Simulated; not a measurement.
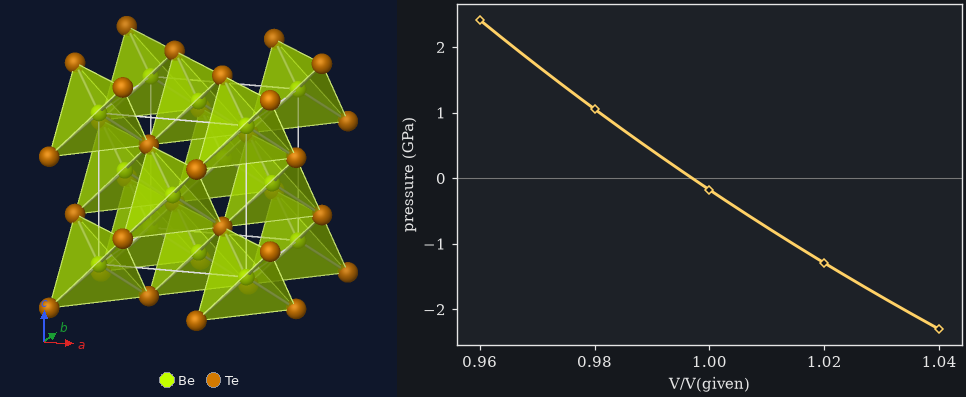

The plot gives the computed pressure against V/V(given) for BeTe, space group F-43m (No. 216). The conventional cell is drawn beside the plot.

Cell as given: a = 4.004 Å, b = 4.004 Å, c = 4.004 Å, α = 60.00°, β = 60.00°, γ = 60.00°; 2 atoms.

Calculation: periodic Kohn-Sham DFT of a crystal at fixed atoms, scaled to the stated factor times the given cell; pressure positive in compression. Level: r2SCAN.

```
       setting            value
        method  frozen-core PAW
    relativity           scalar
        k mesh            8×8×8
   occupations      Fermi–Dirac
smearing width          0.02 eV
   wave cutoff           500 eV
       PAW set           soft_2
```

V(given) is 22.70 Å³/atom.

Read off the course of the pressure.

Answer. It falls from 2.415 GPa at V/V(given) 0.96 to −2.304 GPa at 1.04, and changes sign near 1.00.

What does the calculation give for the volume at zero pressure from a fit of the pressures?

Answer. 22.6 Å³/atom.

Note: PAW files made with PBE; no spin-orbit coupling on heavy atoms.

The computed values:

```csv
V/V(given),pressure (GPa)
0.96,2.415
0.98,1.054
1.00,-0.178
1.02,-1.294
1.04,-2.304
```

Timing: 5 timed runs behind this (inputs of 2 atoms) took 5.6 to 27 s of wall time each (median 6.3 s), on one thread (processor not recorded). The program was a development build.
